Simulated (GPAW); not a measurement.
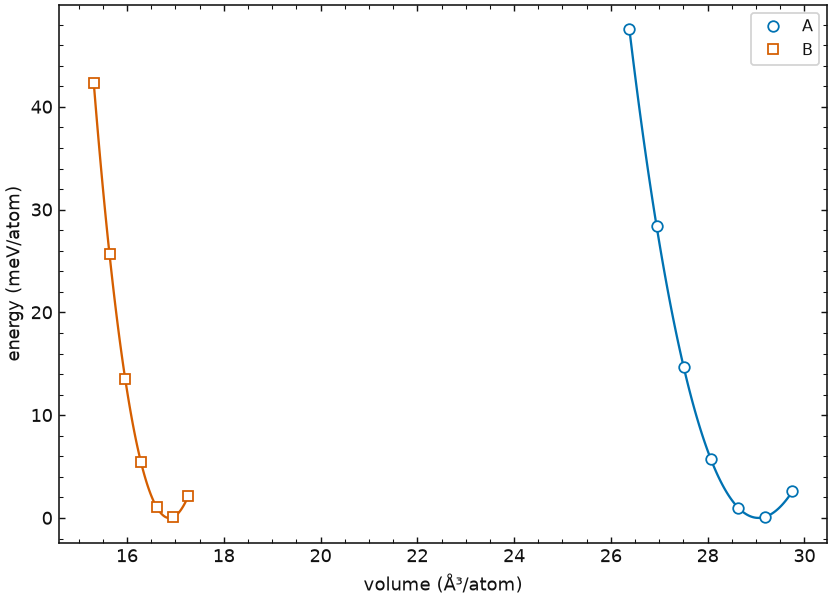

The figure compares two calculations of the energy against volume, each curve from its own zero. The first is for BeSe, space group F-43m (No. 216).

The cell holds 2 atoms.

Method: PAW DFT in plane waves, on a grid or in atomic orbitals, no spin polarisation; energies at scaled volumes of the given cell, shape and fractions fixed, counted from the fit's minimum, third-order Birch-Murnaghan fit (GPAW 26.7.0). Level: PBEsol.

| setting | value |
| --- | --- |
| k mesh | 9×9×9 |
| occupations | Fermi–Dirac |
| smearing width | 0.05 eV |
| potentials | PAW data sets made by gpaw setup for the functional |
| wave cutoff | 800 eV |
| program settings | basis pw |

In the second, Be is replaced by Hg on all its sites, which gives HgSe in the same structure. The second calculation uses wave cutoff 600 eV and k mesh 8×8×8.

Question: Which of A and B is the second calculation, and what did the change do?

Answer: A. The equilibrium volume rises from 16.88 to 29.05 Å³/atom (+72 %) and the bulk modulus falls from 79.8 to 51.3 GPa (−36 %).

For HgSe, limits of the calculation: spin-orbit coupling left out, heavy elements.

V0 and the bulk modulus come from third-order Birch–Murnaghan fits.

Time and hardware: of two timed runs behind this (PBEsol equation of state; inputs of 2 atoms), the shorter took 88 s of wall time and the longer 2.2 min, on one thread of Arm Neoverse V1. The hosts were shared with other jobs.
